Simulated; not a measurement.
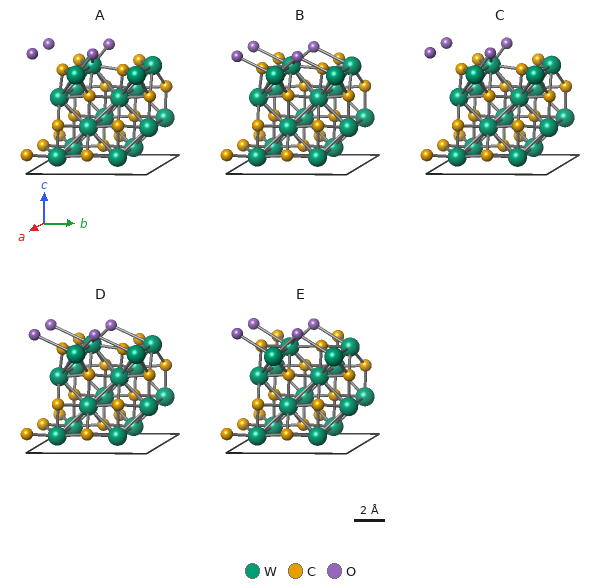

5 geometries from one constrained relaxation of a slab of composition W$_{4}$C$_{4}$O (cut from the P-6m2 phase), in shuffled order. A ball-and-stick model of the 2 × 2 repeat of the cell, outlined in the plane, without the vacuum, seen slightly off an axis.

Case: O put at a hollow W-C site. The slab is the (1 0 1) face of WC with O on it. 4 atoms are held fixed.

Method: DFT PBEsol, scalar-relativistic, plane waves, PAW. (plane-wave cutoff 420 eV; k-point mesh 11 × 8 × 1; occupations gaussian; smearing width 0.1 eV; no spin polarisation; dipole correction; atoms relaxed in a fixed cell; force threshold 0.03 eV/Å; at most 70 steps)

Question: Order the frames from highest to lowest energy.

Answer: E, B, D, A, C. They are steps 0, 1, 2, 3, 7, at +1.477 eV per cell of the calculation, +0.703 eV per cell of the calculation, +0.227 eV per cell of the calculation, +38.6 meV per cell of the calculation relative to the last. After 6 accepted moves (7 points after the start) the energy has fallen by 1.477 eV per cell of the calculation. Largest force component: 4 eV/Å at the start, 0.018 eV/Å at the end. 1 step only repeated the SCF at the same geometry. The O atom moves most: 0.52 Å at 82° to the normal (+c side). Largest moves by element: O 0.52 Å, W 0.24 Å, C 0.17 Å. The lattice vectors keep their values. Some distances before and after: O–W 2.952 → 3.473 Å, O–W 2.285 → 1.956 Å, W–W 2.854 → 3.071 Å, C–W 2.127 → 1.985 Å. Bond angles that change, for instance: W–O–W 78.7° → 95.5°, W–C–W 85.2° → 96.4°, W–C–W 79.0° → 87.1°.

Limits of the set-up: the periodic images lie only 2.9 Å apart, so the values are limited by the cell's size.

Run time: the PBEsol relaxation behind this (9 atoms in its input) took 2.3 min (wall time) on 2 threads of Intel Xeon 6975P-C (Granite Rapids), with a peak memory of 0.84 GiB. Command: `dft run input.yaml --threads 2 --pin off --max-ram 5120MiB --backend cpu --events-out ev --progress --plain --runs-dir out`. The host was shared with other jobs. The program was a development build.
